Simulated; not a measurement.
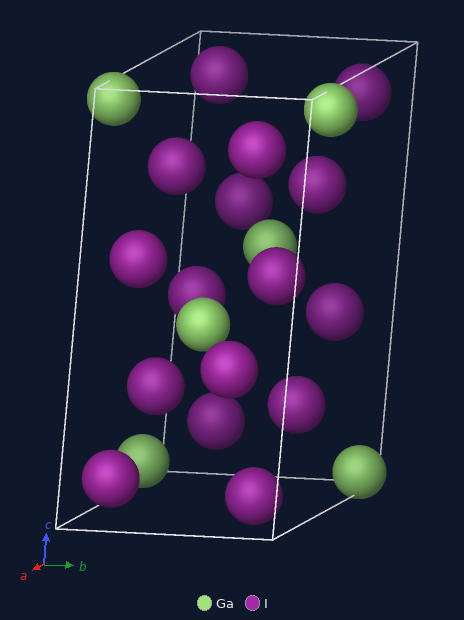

Structure drawing (spheres-only), viewed slightly off an axis. Thin lines show the conventional unit cell, with boundary atoms drawn in all their periodic places.

GaI3, space group P2_1/c (No. 14), a = 9.548 Å, b = 6.002 Å, c = 11.788 Å, α = 90.00°, β = 107.75°, γ = 90.00°. The cell started as a structure listed in the Materials Project. Earlier steps of the study may have refined or changed the cell and positions. It went into a calculation with the program.

This one geometry was computed with an electronic-structure code (DFT, plane waves, PAW) at five levels of theory: r2SCAN, HSE06, PBE, PBE with spin-orbit coupling and PBE0.

> How does the band gap change with the level of theory?

PBE with spin-orbit coupling: a gap of 1.87 eV, indirect; PBE: a gap of 2.13 eV, indirect; r2SCAN: a gap of 2.47 eV, indirect, though the smallest direct gap is only 3 meV larger; HSE06: a gap of 3.10 eV, direct; PBE0: a gap of 3.80 eV, direct.

> Collect the results in a table.

| level | cutoff (eV) | k-mesh of the run's cell | gap (eV) | pressure (GPa) |
| --- | --- | --- | --- | --- |
| r2SCAN | 500 | 4×4×2 | 2.47 | 0.7 |
| HSE06 | 420 | 2×4×2 | 3.10 | 0.8 |
| PBE | 420 | 4×4×2 | 2.13 | 1.6 |
| PBE with spin-orbit coupling | 420 | 4×4×2 | 1.87 | 1.8 |
| PBE0 | 420 | 2×4×2 | 3.80 | 0.7 |

Gaps are taken on the k-mesh, the band path or extra points of each run.

Time and hardware: 5 timed runs behind this (inputs of 16 atoms) needed 9.7 s to 5.4 min of wall time each (median 32 s), on one NVIDIA H100 GPU, with 2 threads of AMD EPYC 7R13 (Zen 3). Among them: r2SCAN single point, 9.7 s; PBE band structure, 32 s; PBE0 single point, 5.4 min; HSE06 single point, 5.4 min. The times give a sense of scale, and aren't a controlled comparison. The hosts were shared, so the times are rough. The program was a development build.
